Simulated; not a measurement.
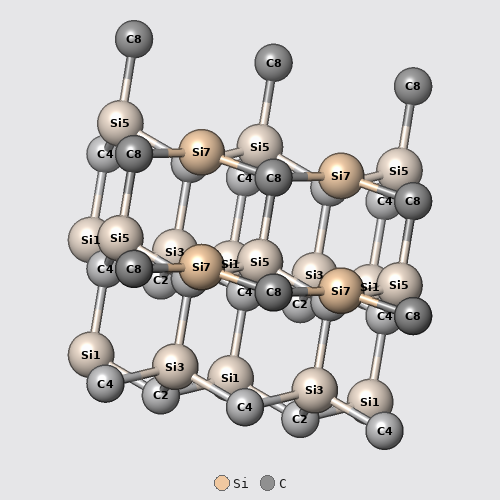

The system is Cl on a SiC(110) slab cut from the F-43m phase, its upper half relaxed before the scan (8 atoms of substrate and one adsorbate in a 1 × 1 cell); the picture shows it without the atoms that are moved over the map. Cl is moved over the surface cell; relaxed at each place: the height of the adsorbate's atoms; substrate rigid; the origin of the map has the adsorbate above C8. Places are given modulo a cell vector. The map is drawn in real space over the plane of the surface. Grid: 6 × 6 points; 24 points were computed and 12 follow by symmetry. Energies: eV, counted from the lowest grid point. Energies and slopes of some neighbouring points disagree (a jump in structure or state, or too coarse a mesh). The magnetic moment jumps between some neighbouring points. With one adsorbate in each 1 × 1 cell, its nearest image is 3.1 Å away, so neighbouring adsorbates interact. Method: DFT PBE, scalar-relativistic, plane waves, PAW. Settings: cutoff 420 eV, k-mesh 9×6×1, gaussian smearing 0.05 eV, spin-polarised.

Range: position of Cl9 along the first surface vector from 0.000 to 0.833; position of Cl9 along the second surface vector from 0.000 to 0.833.

> What will the energy surface look like?

The lowest grid point is at (3/6, 3/6) of the cell vectors [nearest 1 Si at 2.22 Å]. The highest grid point, (0/6, 1/6) of the cell vectors [nearest 1 C at 2.26 Å], lies 1.36 eV above the lowest. At the lowest point the adsorbate has 1 Si at 2.22 Å as nearest neighbours, at the highest 1 C at 2.26 Å. Its relaxed height above the top atom is 1.54 Å at the lowest and 2.14 Å at the highest point.

```tsv
second ↓, first →	0/6	1/6	2/6	3/6	4/6	5/6
5/6	0.82	0.88	1.14	1.30	1.14	0.88
4/6	0.84	0.81	0.75	0.77	0.75	0.81
3/6	0.87	0.59	0.18	0.00	0.18	0.59
2/6	1.23	0.88	0.36	0.18	0.36	0.88
1/6	1.36	1.09	0.74	0.68	0.74	1.09
0/6	1.24	1.14	1.07	1.15	1.07	1.14
```

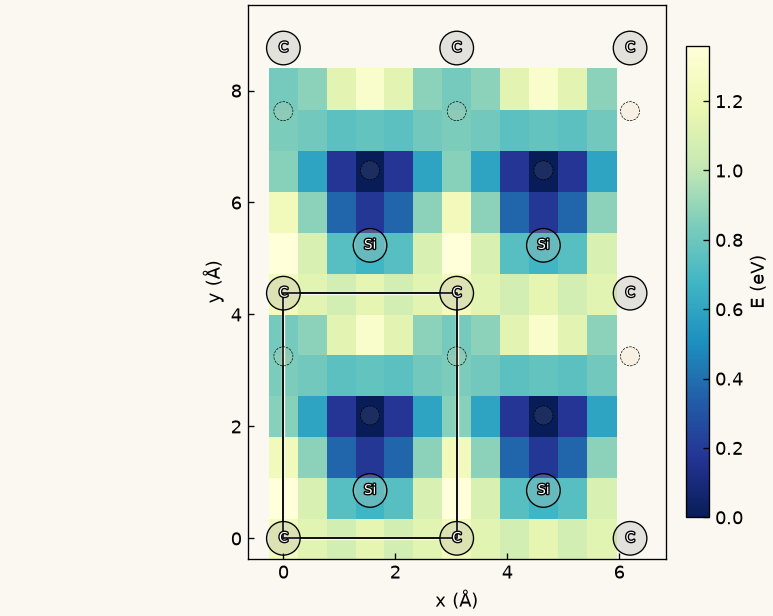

Drawn: one coloured cell a grid point, labelled circles for the atoms of the top layer and small ones for the second layer, the outline of one cell of the 2 × 2 shown.

Time for the 24 points that were run: 22 min on 2 threads of AMD EPYC 9R45 96-Core Processor (Zen 5) (shared host).

PAW datasets: the set soft_1.
